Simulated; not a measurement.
## LaGa$_{2}$: an electron-density study

Space group P6/mmm.

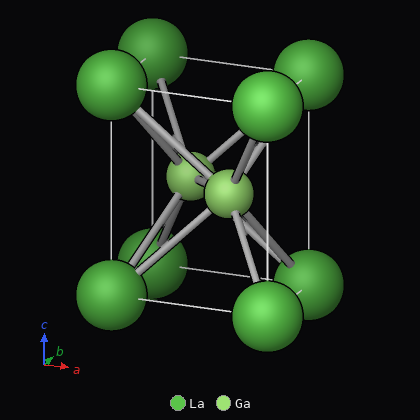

The conventional cell.

Input

```
crystal:
  lattice:
    - [4.32, 0.0, 0.0]
    - [-2.16, 3.7412297443, 0.0]
    - [0.0, 0.0, 4.416]
  atoms:
    - { symbol: La, position: [0.0, 0.0, 0.0] }
    - { symbol: Ga, position: [0.3333333333, 0.6666666667, 0.5] }
    - { symbol: Ga, position: [0.6666666667, 0.3333333333, 0.5] }
basis:
  ecutwfc: 420
  fft_grid_basis: typed
kpoints:
  mp_grid: { grid: [9, 9, 8] }
hamiltonian:
  xc: pbe
  pseudopotentials: { kind: paw }
scf:
  occupations: { method: gaussian, width: 0.05 }
output:
  forces: true
  stress: true
  eigenvalues: true
  bader: true
  write_density: true
  volumetric_format: npy
  elf: true
```

Command:

```sh
dft run input.yaml --threads 1 --pin off --max-ram 2560MiB --backend cpu --events-out ev --progress --plain --runs-dir out
```

The picture shows the conventional cell (a = 4.32 Å, b = 4.32 Å, c = 4.42 Å, α = 90.00°, β = 90.00°, γ = 120.00°).

The calculation used an electronic-structure code, DFT PBE, scalar-relativistic, plane waves, PAW.

Core electrons are frozen (PAW), so the maps are meaningful between the atoms, not at the nuclei.

### 1. Bonding charge

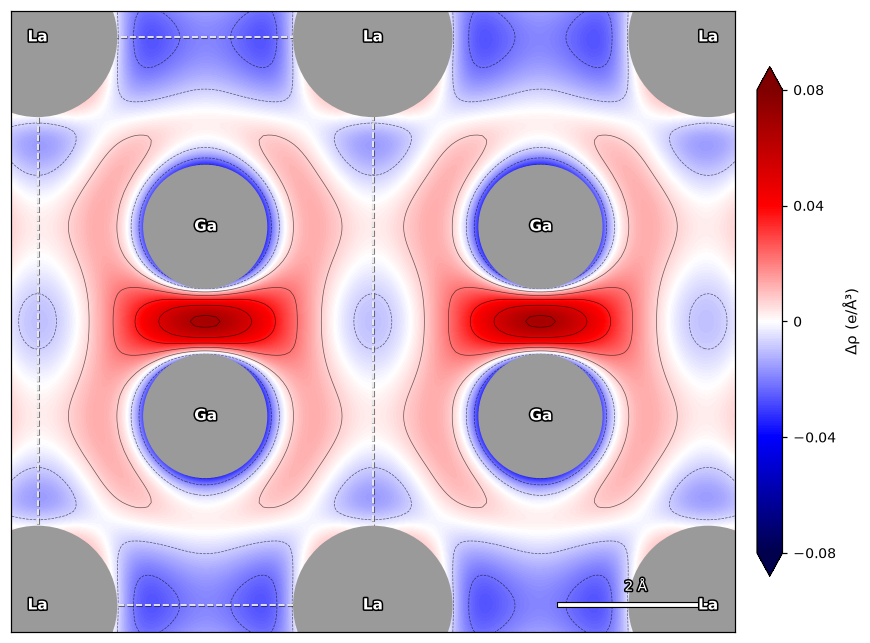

*Deformation density (self-consistent density less superposed neutral spherical atoms): a map on the (110) plane of the conventional cell, with grey discs over the atomic cores. Cores are masked to 1.0 Å (La) and 0.8 Å (Ga).*

Read the map: where is density gained and where lost?

Answer. Ga–Ga (2.49 Å): Δρ is +0.07 e/Å³ at the midpoint.
Ga–La (3.33 Å): Δρ is about zero at the midpoint.
Over the whole cell, outside the masked cores, the largest gain, 0.07 e/Å³, lies 1.2 Å from a gallium nucleus, and the largest loss lies at the edge of the masked core of Ga.
The rearranged charge, half the integral of |Δρ|, is about 0.18 e an atom.
Bader charges: La +1.34 and Ga −0.67 e. Among metals such charges hang on how the charge between the atoms is shared out.

### 2. Taking out a sublattice

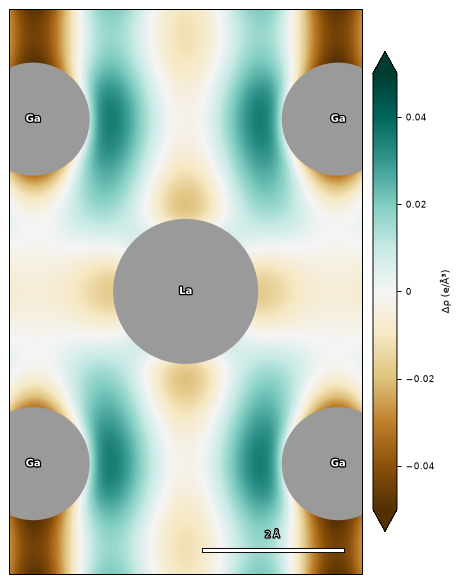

Density of the crystal less the densities of its La sublattice and of the rest (Ga), each computed alone with the atoms in place (the rest without spin, the La sublattice without): a map on the (110) plane of the conventional cell, with grey discs over the atomic cores. Cores are masked to 1.0 Å (La) and 0.8 Å (Ga).

What does the difference density show?

Answer. Over the whole cell, outside the masked cores, the largest gain, 0.04 e/Å³, lies 1.1 Å from a gallium nucleus, and the largest loss, 0.05 e/Å³, lies 0.9 Å from a gallium nucleus.
About 0.5 e is rearranged for each La atom.
By Bader's partition La carries +1.34 e, so it gives electrons to the rest. Among metals such charges hang on how the charge between the atoms is shared out.

What is E(crystal) − E(La sublattice) − E(rest) for each La atom?

Answer. E(crystal) − E(La sublattice) − E(rest) is −4.4 eV for each La atom (negative: bound). The references are the frozen sublattices, not the elements, so this isn't a formation energy. A moment in a sublattice run without spin would make it less negative.

### 3. Change of volume

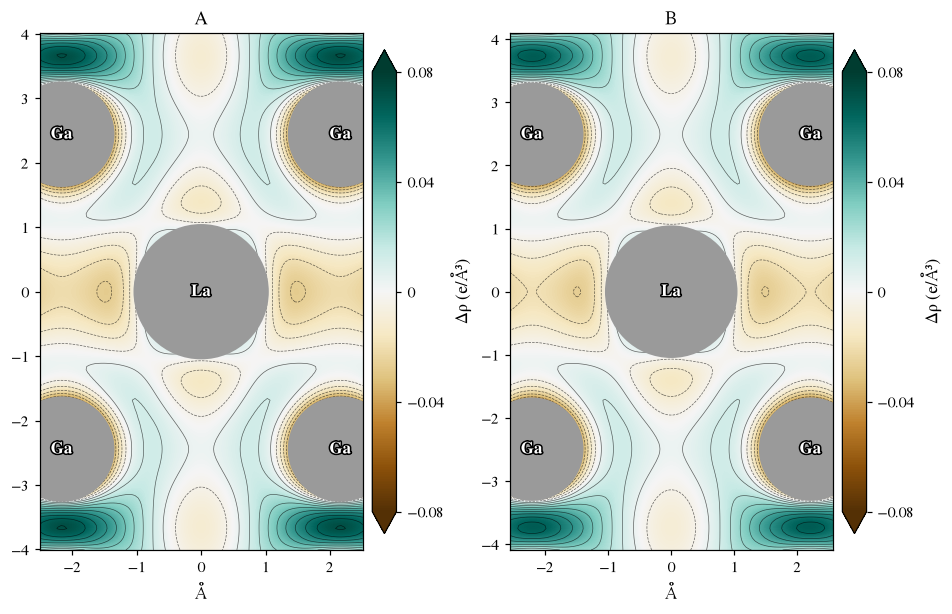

LaGa$_{2}$: deformation density on the (110) plane of the conventional cell at two volumes, with the same fractional coordinates and one colour scale. Grey discs cover the cores. Panel A has 94 % of the volume of panel B.

What changes between the database cell and the scaled one?

Answer. From B to A, Ga–Ga goes from 2.49 to 2.44 Å, and Δρ at its midpoint from +0.068 to +0.073 e/Å³. From B to A, Ga–La goes from 3.33 to 3.26 Å, and Δρ at its midpoint stays at about zero. The pressure is 1.0 GPa in B and 6.1 GPa in A. The rearranged charge is 0.18 e an atom in B and 0.18 e in A.

### 4. Putting it together

The two pressures give a mean stiffness −ΔP/Δln V of about 83 GPa over this range, with the atoms held at their fractional positions.

Run times: 34 s (base cell), 20 s (the rest), 7.8 s (sublattice La) and 34 s (scaled cell), on 1 thread of Arm Neoverse N1, with other jobs on the host.
